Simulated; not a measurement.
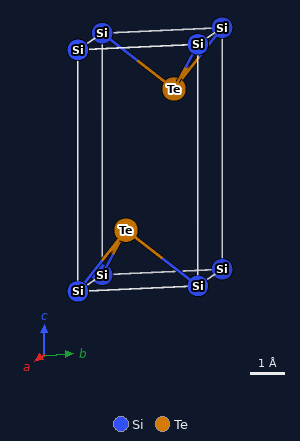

Phonons of a crystal of SiTe2, space group P-3m1 (No. 164), at the zone centre. The picture is a ball-and-stick view of the cell of the calculation, seen slightly off an axis.

Level of theory: DFT PBE, scalar-relativistic, plane waves, PAW. Settings: plane-wave cutoff 420 eV; k-point mesh 12 × 12 × 8; occupations fermi dirac; smearing width 0.15 eV; no spin polarisation.

The frequencies depend somewhat on the k-mesh and the smearing.

Question: List the optical modes.

Answer: The calculation's cell holds 3 atoms, so there are 6 optical modes, in 4 levels. The optical modes span E_g + A₁g + E_u + A₂u. No level is unstable.

```
level  symmetry  frequency (cm⁻¹)         activity
    1       E_g                79     Raman-active
    2       A₁g               138     Raman-active
    3       E_u               196  infrared-active
    4       A₂u               290  infrared-active
```

The crystal is a metal, so free carriers screen the infrared response.

The modes drawn as arrows (one member of each degenerate set):

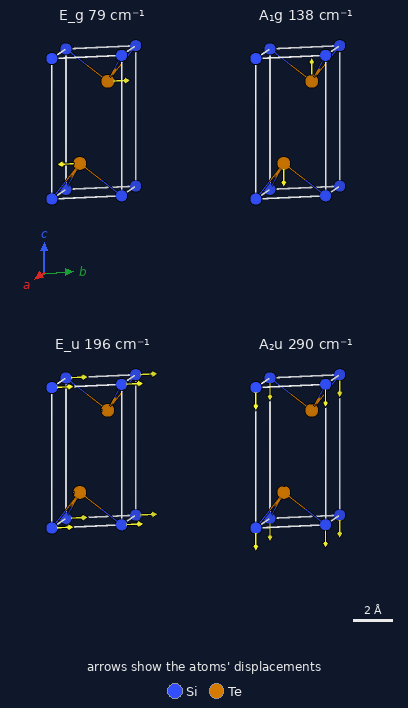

A run of the PBE phonon calculation behind this took 10 min of wall time on one thread of Intel Xeon Platinum 8259CL (Skylake/Cascade Lake), with a peak memory of 1.7 GiB. The command was `dft run input.yaml --threads 1 --pin off --max-ram 2560MiB --backend cpu --events-out ev --progress --plain --runs-dir out`. The host was shared, so the time is rough. The program was a development build.
